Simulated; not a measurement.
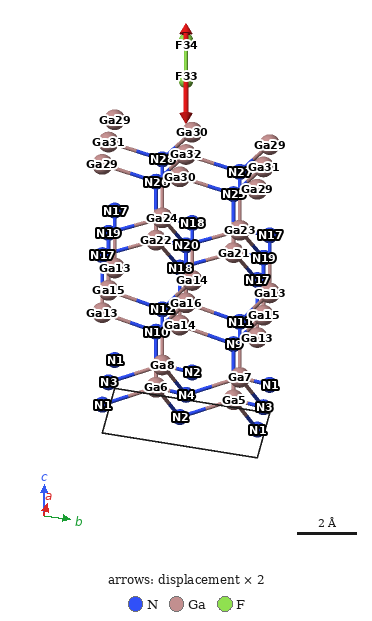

This is a constrained relaxation of a slab of composition Ga₈N₈F (cut from the P6_3mc phase). The starting structure is drawn; red arrows show the displacements, 2 times their true length.

A ball-and-stick model of the cell of the calculation, outlined in the plane, without the vacuum (origin shifted), seen from a free direction.

Case: 1 F2 a cell, upright, over a top Ga site. The slab is the (0 0 1) face of GaN with F2 on it. 16 atoms are held fixed.

Method: DFT PBE+D3(BJ), scalar-relativistic, plane waves, PAW. (plane-wave cutoff 420 eV; k-point mesh 3 × 3 × 1; occupations gaussian; smearing width 0.05 eV; no spin polarisation; dipole correction; atoms relaxed in a fixed cell; force threshold 0.04 eV/Å; at most 100 steps)

Question: Atoms of which element are displaced furthest, and by how much?

Answer: Fluorine: up to 0.77 Å, against 0.13 Å for nitrogen.

Question: What happened in the run?

Answer: F33 moves most: 0.77 Å along the normal (−c). Largest moves by element: F 0.77 Å, N 0.13 Å, Ga 0.09 Å. The cell stays as it was. Among the contacts that change: F33–F34 1.415 → 2.500 Å, Ga32–F33 2.600 → 1.756 Å, Ga21–N25 2.063 → 2.202 Å, Ga13–N17 2.029 → 2.066 Å. New near contacts form, among them: Ga32–F33 (2.60 → 1.76 Å). Near contacts open, among them: F33–F34 (1.42 → 2.50 Å). Among the angles between lasting bonds that change: Ga21–N25–Ga29 107.5° → 101.1°, Ga29–N25–Ga30 111.4° → 116.4°, N25–Ga30–N26 111.4° → 114.5°. The energy falls by 3.296 eV per cell of the calculation in 7 geometry steps. The largest force component left free by the constraints goes from 6.5 to 0.039 eV/Å. Cost: 6 min on 4 threads of Arm Neoverse V1, on a shared host, peak memory 2.5 GiB.

Limits of the set-up: the periodic images lie only 6.4 Å apart, so the values are limited by the cell's size.
